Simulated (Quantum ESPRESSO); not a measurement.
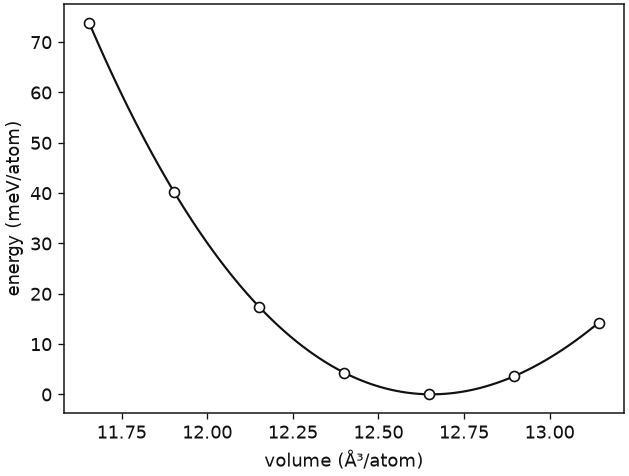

Plotted: energy against volume.

How it was computed, with Quantum ESPRESSO 7.5: plane-wave DFT, no spin polarisation; energies at scaled volumes of the given cell, shape and fractions fixed, counted from the fit's minimum, third-order Birch-Murnaghan fit. Level: PBE.

Q: For which of these solids was it computed?
A. SiRu, Pm-3m (No. 221)
B. Ti, Fm-3m (No. 225)
C. Ta₂N, P-3m1 (No. 164)
D. HRh, Fm-3m (No. 225)

A: A, SiRu: energy from 0.01 meV/atom to 73.84 meV/atom, V0 12.65 Å³/atom, B0 259 GPa. The others give: Ta₂N, energy from 0.28 meV/atom to 45.36 meV/atom, V0 13.55 Å³/atom, B0 282 GPa; HRh, energy from 0.49 meV/atom to 31.64 meV/atom, V0 8.223 Å³/atom, B0 230 GPa; Ti, energy from 0.03 meV/atom to 59.08 meV/atom, V0 17.36 Å³/atom, B0 106 GPa.

For Ta₂N, limits of the calculation: the atomic fractions, and in a volume scan the shape, are frozen while scaling, which makes layered, chain and framework solids too stiff.

Time and hardware: 4 timed runs behind this (PBE equation of state) took 57 s to 4.6 min of wall time each, on one thread of various Arm Neoverse and Intel Xeon processors. Launch command: `OMP_NUM_THREADS=1 pw.x -in pw.in > pw.out`. The hosts were shared with other jobs.
